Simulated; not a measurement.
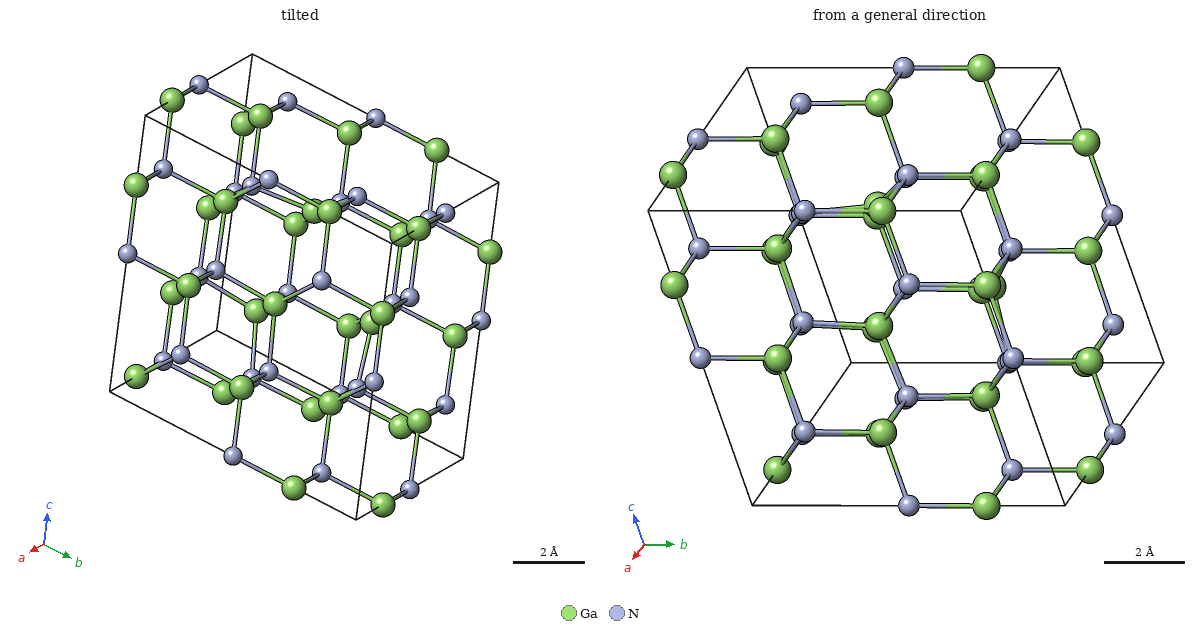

The crystal in a ball-and-stick representation, seen slightly off an axis and from a general direction. The supercell is outlined; an atom on or near a face, edge or corner is repeated at each equivalent position. The host is GaN, in a cell of 32 sites, and the cell carries a charge of +2.

### Identify the point defect.

A nitrogen vacancy. Around the empty site lie four Ga at about 2.2 Å.

Setup: DFT PBE, scalar-relativistic, plane waves, PAW; a basis cut at 420 eV, Brillouin-zone sampling on a 2×2×2 mesh, Gaussian smearing of 0.01 eV, collinear spins.

### Does the defect carry a magnetic moment?

Yes, a net moment of 1.0 μB per cell in this solution.

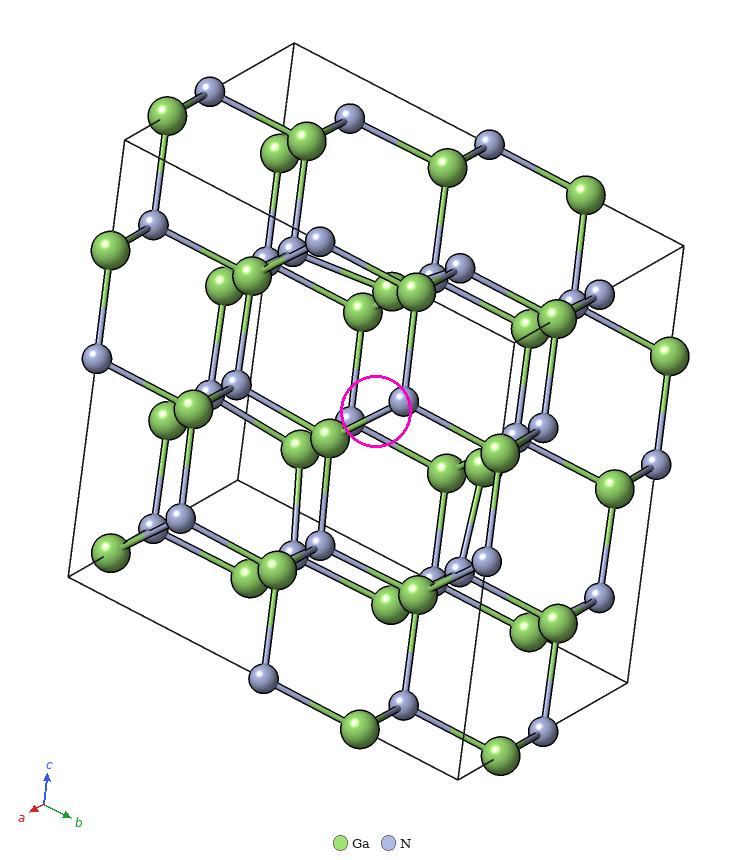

The same cell with a ring at the defect's site.

The atoms were relaxed in the host's cell with DFT PBE, scalar-relativistic, plane waves, PAW.

The PBE relaxation behind this (31 atoms in its input) took 63 s (wall time) on 4 threads of Arm Neoverse V1, with a peak memory of 1.6 GiB. The machine was shared, so the time is rough. The program was a development build.
